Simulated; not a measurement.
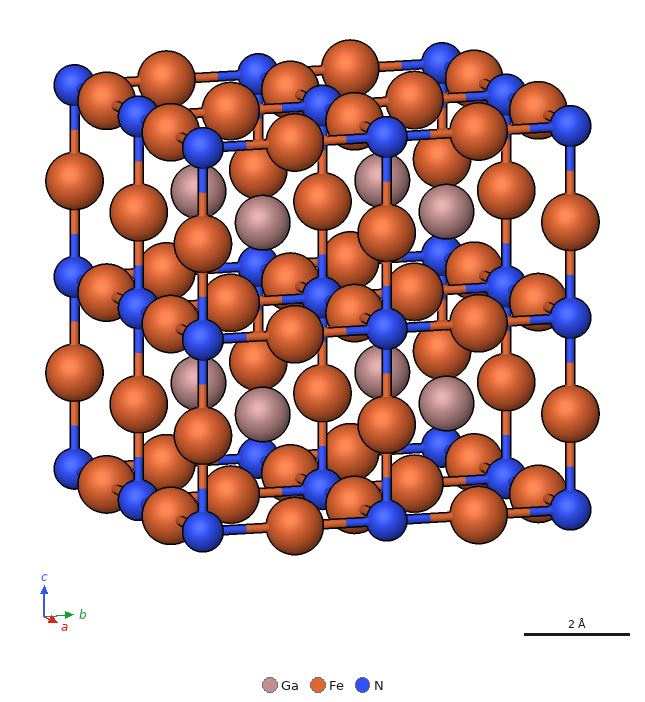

The input geometry (ball-and-stick view of the cell of the calculation, repeated 2 × 2 × 2, seen slightly off an axis).

Single-point calculation, with input and output: GaFe₃N

GaFe₃N (5 atoms in the cell), computed with DFT PBE, scalar-relativistic, plane waves, PAW, spin-polarised.

The structure derives from a Materials Project entry. Figures and captions count atoms from 1; the log counts them from 0 in places.

**Output**
```
Engine: dft, aarch64-unknown-linux-gnu
Pseudopotentials: kind: paw
Pseudopotential: Ga, paw, valence charge 13, recommended cutoff 420 eV (normal), Ga.paw
Pseudopotential: Fe, paw, valence charge 16, recommended cutoff 420 eV (normal), Fe.paw
Pseudopotential: N, paw, valence charge 5, recommended cutoff 420 eV (normal), N.paw
Functional definition: PBE
  parameter kappa = 0.804
  parameter beta = 0.06672455060314922
  exchange = pbe_x(kappa = kappa, mu = beta*pi^2/3)
  correlation = pbe_c(beta = beta)
Crystal: 5 atoms, lattice volume = 51.843 Å³
Basis set: ecut = 420 eV, 1021 PW (Γ), exchange–correlation on 50×50×50 points (8 copies of the dense FFT grid, shifted against one another)
Bands: 47, of which v1, the nominal top of the filled ones, is band 33 counted from 1 (32 counted from 0)
Symmetry: 48 space group operations
Space group: Pm-3m (ITA 221), of the structure as read, at distance tolerance 3.7e-5 Å
Magnetic group: BNS 221.92 (UNI 1594), of the structure as read, at distance tolerance 3.7e-5 Å
k-points: 56 of 1000
Non-local potential: Ga, projectors of the file, l = 0: 2, l = 1: 2, l = 2: 3, l = 3: 1
Non-local potential: Fe, projectors of the file, l = 0: 3, l = 1: 2, l = 2: 3, l = 3: 1
Non-local potential: N, projectors of the file, l = 0: 2, l = 1: 2, l = 2: 1
PAW form: soft (Blöchl's): semilocal exchange-correlation on the pseudo side does not see the compensation charge
PAW one-centre angular grid: Ga, 590 points (default); XC on 64 Gauss nodes
PAW one-centre angular grid: Fe, 590 points (default); XC on 64 Gauss nodes
PAW one-centre angular grid: N, 110 points (default); XC on 64 Gauss nodes
Initial density: superposition of atomic densities (chi_scale 0.1, normalization cell, long waves kept (reshape's long-wave potential 0.01 eV rms))
Starting moments: Σ|m| = 12 μB on 3 of 5 sites
Initial wavefunctions: pseudopotential atomic-orbital guess
Functional: x = pbe(κ = 0.804, μ = 0.2195149727645171), c = pbe(β = 0.06672455060314922)
SCF iter   1: F=—  HF=-17607.808810 eV  |F-HF|=—  |Δ(HF+E_count)|=         —  Δρ=1.44e-1 (↑9.67e-2 ↓1.44e-1)  dr2=2.26e0  dr2_m=6.56e0  M=6.695 μB ∫|m|=7.451 μB  β_m=0.30  ethr=3.10e-3  ⟨swp⟩=5.5  Hψ=17960  notcnv=0  defer=24
Mixer restart at iter 1: flushing history
preconditioner: auto → Kerker (q_TF=auto, 2.840 Å⁻¹)  [metal: Δε(μ)=0.014 eV  Ē_g=13.245 eV  σ=0.100 eV  W_gap=0.08  n_scr=18 (ndim 8)  ℏωp=33.4 eV  f_vac=0.000  D(μ)=3.80/eV (n_scr^D=32)]
spin=Collinear: Kerker preconditioning applied to the charge; magnetization (m = ρ↑ − ρ↓) channel mixes plain (no charge-response kernel on spin).
spin-set hold released at iteration 1 (the charge has settled, or the pull on large starting moments outlasts its swing): the magnetisation degrees of freedom join the quasi-Newton model from the next iteration; the mixer history was flushed
SCF iter   2: F=—  HF=-17608.113892 eV  |F-HF|=—  |Δ(HF+E_count)|=   3.05e-1  Δρ=9.35e-2 (↑9.19e-2 ↓9.35e-2)  dr2=4.55e-1  dr2_m=3.93e0  M=6.515 μB ∫|m|=7.255 μB  β_m=0.65  ethr=3.10e-3  ⟨swp⟩=2.5  Hψ=7686  notcnv=0  defer=534
SCF iter   3: F=—  HF=-17609.722320 eV  |F-HF|=—  |Δ(HF+E_count)|=    1.61e0  Δρ=7.74e-2 (↑2.00e-2 ↓7.74e-2)  dr2=2.96e0  dr2_m=6.15e-1  M=5.430 μB ∫|m|=6.148 μB  β_m=0.57  ethr=6.90e-4  ⟨swp⟩=3.1  Hψ=10665  notcnv=0  defer=542
SCF iter   4: F=—  HF=-17609.222765 eV  |F-HF|=—  |Δ(HF+E_count)|=   5.00e-1  Δρ=1.35e-2 (↑1.35e-2 ↓7.96e-3)  dr2=2.09e-2  dr2_m=4.64e-2  M=5.127 μB ∫|m|=5.733 μB  β_m=0.69  ethr=6.90e-4  ⟨swp⟩=3.0  Hψ=11272  notcnv=0  defer=621
SCF iter   5: F=—  HF=-17609.234175 eV  |F-HF|=—  |Δ(HF+E_count)|=   1.14e-2  Δρ=3.77e-3 (↑2.64e-3 ↓3.77e-3)  dr2=2.18e-3  dr2_m=3.25e-3  M=4.912 μB ∫|m|=5.438 μB  β_m=0.84  ethr=3.16e-5  ⟨swp⟩=2.2  Hψ=8861  notcnv=0  defer=626
SCF iter   6: F=—  HF=-17609.238108 eV  |F-HF|=—  |Δ(HF+E_count)|=   3.93e-3  Δρ=1.11e-3 (↑8.41e-4 ↓1.11e-3)  dr2=1.00e-3  dr2_m=9.22e-5  M=4.875 μB ∫|m|=5.360 μB  β_m=0.77  ethr=3.30e-6  ⟨swp⟩=2.2  Hψ=7199  notcnv=0  defer=626
SCF iter   7: F=—  HF=-17609.237467 eV  |F-HF|=—  |Δ(HF+E_count)|=   6.41e-4  Δρ=5.63e-4 (↑3.24e-4 ↓5.63e-4)  dr2=2.17e-4  dr2_m=2.02e-5  M=4.871 μB ∫|m|=5.352 μB  β_m=0.75  ethr=1.52e-6  ⟨swp⟩=2.4  Hψ=6386  notcnv=0  defer=626
SCF iter   8: F=—  HF=-17609.237402 eV  |F-HF|=—  |Δ(HF+E_count)|=   6.54e-5  Δρ=1.58e-4 (↑1.58e-4 ↓1.33e-4)  dr2=3.85e-6  dr2_m=8.17e-6  M=4.870 μB ∫|m|=5.349 μB  β_m=0.84  ethr=3.29e-7  ⟨swp⟩=2.1  Hψ=6813  notcnv=0  defer=626
SCF iter   9: F=—  HF=-17609.237240 eV  |F-HF|=—  |Δ(HF+E_count)|=   1.62e-4  Δρ=9.79e-5 (↑9.79e-5 ↓5.80e-5)  dr2=5.21e-6  dr2_m=1.32e-6  M=4.867 μB ∫|m|=5.344 μB  β_m=0.92  ethr=5.83e-9  ⟨swp⟩=2.0  Hψ=8544  notcnv=0  defer=626
SCF iter  10: F=—  HF=-17609.237240 eV  |F-HF|=—  |Δ(HF+E_count)|=   6.02e-7  Δρ=1.74e-5 (↑1.47e-5 ↓1.74e-5)  dr2=2.15e-7  dr2_m=3.47e-8  M=4.864 μB ∫|m|=5.341 μB  β_m=0.96  ethr=5.83e-9  ⟨swp⟩=2.7  Hψ=7966  notcnv=0  defer=626
SCF iter  11: F=—  HF=-17609.237240 eV  |F-HF|=—  |Δ(HF+E_count)|=   9.00e-8  Δρ=1.48e-5 (↑1.48e-5 ↓1.04e-5)  dr2=2.01e-7  dr2_m=4.44e-9  M=4.864 μB ∫|m|=5.341 μB  β_m=0.98  ethr=1.52e-10  ⟨swp⟩=9.3  Hψ=22293  notcnv=0
iter 12 met the thresholds in force, and the SCF goes on: an eigenvalue changes by 0.53 meV, over its tolerance of 0.50 meV (output.eigenvalues, Limitations)
SCF iter  12: F=-17609.237240 eV  HF=-17609.237240 eV  |F-HF|=2.73e-8  |Δ(HF+E_count)|=   3.04e-8  Δρ=4.69e-6 (↑4.69e-6 ↓3.26e-6)  dr2=2.35e-8  dr2_m=6.70e-10  M=4.864 μB ∫|m|=5.341 μB  β_m=0.87  ethr=1.52e-10  ⟨swp⟩=2.6  Hψ=18156  notcnv=0
SCF iter  13: F=-17609.237240 eV  HF=-17609.237240 eV  |F-HF|=9.02e-10  |Δ(HF+E_count)|=   4.90e-9  Δρ=1.23e-6 (↑1.23e-6 ↓5.79e-7)  dr2=1.16e-9  dr2_m=9.28e-11  M=4.864 μB ∫|m|=5.341 μB  ethr=3.55e-11  ⟨swp⟩=2.1  Hψ=14488  notcnv=0
SCF 1 converged in 13 iterations: F = -17609.237240 eV  dr2 = 1.16e-9
  greatest PAW one-centre occupation: 1.002 electrons in one spin orbital (limit 2), on the Fe atom at site 1 (counted from 0), in its partial waves of l = 1
```

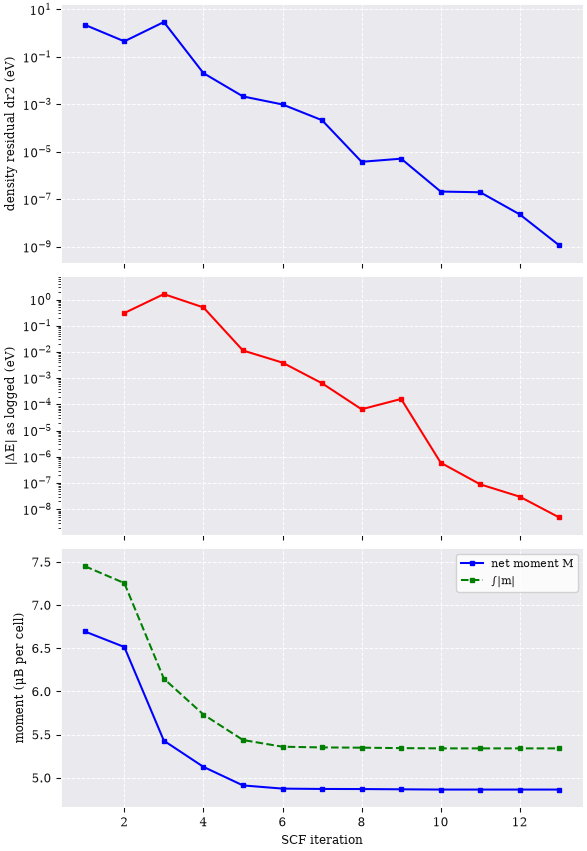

Convergence of the self-consistent field: density residual dr2, size of the energy change and magnetic moment against the SCF iteration. The residual comes down, with one marked jump up, by a factor of about 7, at step 3. The net moment goes from 6.7 to 4.9 μB per cell.

```
SCF converged after 13 iterations
an eigenvalue changed by more than its tolerance at an iteration that met the thresholds in force, so the SCF went on 1 time: the last check found none over its tolerance
Magnetization: 4.8639 μB (35.4319 up, 30.5681 down)
Absolute magnetization: 5.3347 μB (∫|ρ↑−ρ↓|, with the PAW one-centre terms)
Spin contamination: 0.0819 ħ² per cell (⟨S²⟩ above its minimum at these occupations)
Per-site moments (μB) at R_I (Å): [(-0.09722983067752439, 1.0876052358167245), (1.535392486465508, 0.7690530375), (1.535392486465507, 0.7690530375), (1.5353924864655064, 0.7690530375), (0.0019046135187396525, 0.7690530375)]
Free energy (F): -17609.237240 eV
Harris-Foulkes:  -17609.237240 eV  (|F-HF|=9.02e-10)
Internal energy: -17609.215969 eV  (E = F + TS)
E sigma→0 (E₀):  -17609.226605 eV
Entropy (-TS):   -0.021272 eV (-4.254 meV/atom)
Fermi energy:    18.034884 eV
--- Per-component energies (eV) ---
  E_band       = -582.188190
  E_kinetic    = 1311.457096
  E_local      = -8209.319813  (includes V_loc(G=0)·N_el)
  E_nonlocal   = 1127.186770
  E_hartree    = 3554.694641
  E_xc         = -485.841886
  E_vxc        = -594.194014  (∫ρ·V_xc dr)
  E_paw        = -6215.416991  (= ΣΔE_a)
  E_vpaw       = -1326.712111  (= ΣTr[D̂ρ^β])
  E_aug_tail   = 0.001569  (compensation charges beyond the density's cutoff)
  E_ewald      = -8691.977355
  E_smearing   = -0.021272  (= −TS)
  E_closure    = 0.000000  (closes the sum)
  Σ components = -17609.237240   (vs F -17609.237240, Δ=0.00e0)
--- Forces (eV/Å), atoms counted from 1 ---
  atom   1  Ga     0.00000000    -0.00000000    -0.00000000
  atom   2  Fe    -0.00000000    -0.00000000    -0.00000000
  atom   3  Fe     0.00000000     0.00000000    -0.00000000
  atom   4  Fe     0.00000000     0.00000000     0.00000000
  atom   5  N     -0.00000000    -0.00000000     0.00000000
  max |Σ_I F_I| component: 1.19e-28 eV/Å
--- Stress (GPa, compression-positive) ---
        9.624261       0.000000       0.000000
        0.000000       9.624261       0.000000
        0.000000       0.000000       9.624261
  P = ⅓ Tr σ = 9.6243 GPa (96.243 kbar)
--- Band table (eV; the first three rows and the last of 112) ---
  k-point 0 ↑: bands = ["-70.0976", "-70.0514", "-70.0514", "-36.2982", "-36.2982", "-36.2982", "-36.1072", "-36.1072", "-36.1072", "-36.0778", "-36.0778", "-36.0778", "-0.1413", "3.0040", "3.0040", "3.0370", "3.0370", "3.0370", "8.4191", "12.4925", "12.4925", "12.4925", "13.8336", "13.8336", "13.8336", "14.3119", "14.3119", "16.1541", "16.1541", "16.1541", "16.6509", "16.6509", "17.4186", "17.4186", "17.4186", "17.5644", "20.0061", "20.0456", "20.0456", "20.0456", "24.3709", "24.3709", "26.7983", "30.1401", "30.1401", "30.1401", "32.9946"]
  k-point 1 ↑: bands = ["-70.0966", "-70.0524", "-70.0514", "-36.2959", "-36.2959", "-36.2943", "-36.1079", "-36.1079", "-36.1074", "-36.0823", "-36.0793", "-36.0793", "-0.0872", "3.0056", "3.0099", "3.0373", "3.0373", "3.0375", "8.4788", "12.1792", "12.3978", "12.3978", "13.8535", "13.9077", "13.9077", "14.2780", "14.3821", "16.1256", "16.1256", "16.1272", "16.6373", "16.6518", "17.4187", "17.4199", "17.4199", "17.5150", "19.6186", "20.2214", "20.2214", "20.3154", "24.3892", "24.7810", "27.1591", "29.6126", "29.6126", "29.6417", "32.4992"]
  k-point 2 ↑: bands = ["-70.0937", "-70.0553", "-70.0514", "-36.2898", "-36.2898", "-36.2833", "-36.1103", "-36.1103", "-36.1079", "-36.0949", "-36.0830", "-36.0830", "0.0601", "3.0097", "3.0251", "3.0381", "3.0381", "3.0389", "8.6210", "11.5502", "12.1946", "12.1946", "13.9081", "14.0405", "14.0405", "14.0562", "14.5822", "16.0542", "16.0832", "16.0832", "16.4233", "16.6524", "17.3711", "17.4190", "17.4272", "17.4272", "19.5019", "20.4167", "20.6895", "20.6895", "24.4469", "25.6188", "28.2976", "28.5361", "28.5361", "28.6065", "32.2788"]
  k-point 55 ↓: bands = ["-68.1164", "-68.1164", "-68.1164", "-34.8352", "-34.5144", "-34.5144", "-34.1683", "-34.1683", "-34.1683", "-33.9957", "-33.9957", "-33.9957", "1.8565", "2.9717", "2.9717", "2.9717", "3.0751", "3.0751", "9.5808", "9.5808", "9.5808", "11.1322", "15.1945", "15.1945", "15.1945", "16.5108", "16.5108", "16.5108", "16.9651", "16.9651", "16.9651", "18.5545", "18.5545", "19.2043", "19.2043", "19.2043", "20.6478", "21.0165", "21.0165", "21.0165", "27.1969", "27.1969", "27.1969", "28.3376", "33.9330", "33.9330", "33.9330"]
--- Löwdin populations: 5 sites ---
  site symbol       q [e]    m [muB]
     0     Ga     13.7625    -0.2096
     1     Fe     15.4387     1.6988
     2     Fe     15.4387     1.6988
     3     Fe     15.4387     1.6988
     4      N      5.5754     0.0252
  spilling = 0.005242 (of n_electrons = 66.000000)
```

**File populations.tsv**
```
# site	symbol	l	j	q_up	q_dn
# orbitals = lowdin
# n_electrons = 66.000000
# spilling = 0.005242
0	Ga	0_4S	-	0.610344	0.643913
0	Ga	1_4P	-	1.170791	1.349104
0	Ga	2_3D	-	4.995354	4.993042
1	Fe	0_3S	-	0.985829	0.986556
1	Fe	0_4S	-	0.235139	0.236388
1	Fe	1_3P	-	2.996620	2.996555
1	Fe	2_3D	-	4.351142	2.650471
2	Fe	0_3S	-	0.985829	0.986556
2	Fe	0_4S	-	0.235139	0.236388
2	Fe	1_3P	-	2.996620	2.996555
2	Fe	2_3D	-	4.351142	2.650471
3	Fe	0_3S	-	0.985829	0.986556
3	Fe	0_4S	-	0.235139	0.236388
3	Fe	1_3P	-	2.996620	2.996555
3	Fe	2_3D	-	4.351142	2.650471
4	N	0_2S	-	0.750985	0.751687
4	N	1_2P	-	2.049300	2.023389
```

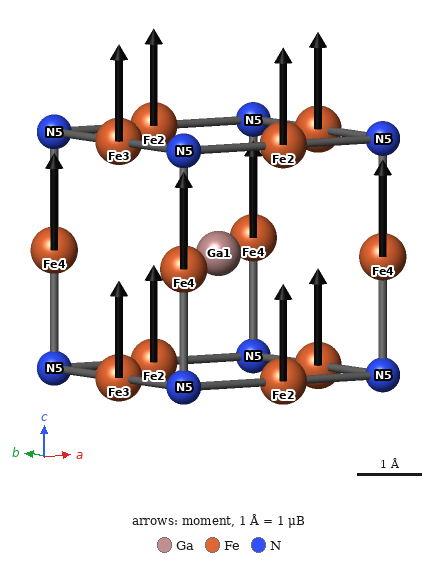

Magnetic moments of the sites as black arrows (ball-and-stick view of the cell of the calculation, seen at an oblique angle; atoms are numbered from 1 in the order of the input); small moments hardly show. The run is collinear, so the axis drawn is arbitrary. Site moments: all 3 Fe atoms (1.54 μB); Ga1 (−0.10 μB). They are counted near the atoms and needn't add up to the moment of the cell.

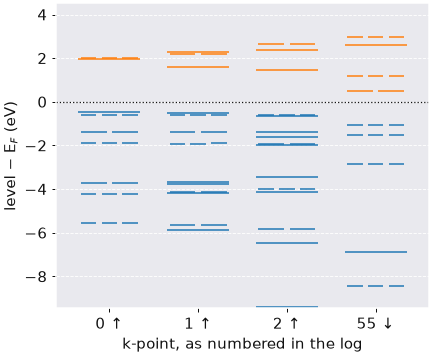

Kohn–Sham levels near the Fermi level (dotted) at the few k-points that the log prints; levels within 0.02 eV of each other stand side by side. The system is metallic on the full mesh.

The run was set up as follows.

**Input**
```yaml
crystal:
  lattice:
    - [3.728742, 0.0, 0.0]
    - [0.0, 3.728742, 0.0]
    - [0.0, 0.0, 3.728742]
  atoms:
    - { symbol: Ga, position: [0.5, 0.5, 0.5] }
    - { symbol: Fe, position: [0.5, 0.0, 0.0], spin: 4.0 }
    - { symbol: Fe, position: [0.0, 0.5, 0.0], spin: 4.0 }
    - { symbol: Fe, position: [0.0, 0.0, 0.5], spin: 4.0 }
    - { symbol: "N", position: [0.0, 0.0, 0.0] }
basis:
  ecutwfc: 420
kpoints:
  mp_grid: { grid: [10, 10, 10] }
hamiltonian:
  xc: pbe
scf:
  occupations: { method: gaussian, width: 0.1 }
  lower_state_search: "off"
output:
  forces: true
  stress: true
  eigenvalues: true
  populations: true
magnetization:
  spin_polarized: true
```

Run as:
```bash
dft run input.yaml --threads 1 --pin off --max-ram 2560MiB --backend cpu --events-out ev --progress --plain --runs-dir out
```

**Key numbers**

| quantity | value |
| --- | --- |
| outcome | converged |
| space group (tolerance 0.01 Å) | Pm-3m (221) |
| electrons treated | 66 |
| free energy | −17609.2372 eV |
| Fermi energy | 18.035 eV |
| gap on the k-point mesh | none (metallic) |
| net moment of the cell | 4.86 μB |
| integrated absolute moment | 5.33 μB |
| pressure | 9.62 GPa |
| largest force (length of the vector) | under 0.001 eV/Å |
| hardware | 1 thread of Arm Neoverse V2, 24 GiB of memory available, shared host |
| wall time | 24 s |
| peak memory | 0.46 GiB |

The cell is under a pressure of 9.6 GPa at this level, so it is not at its equilibrium volume.
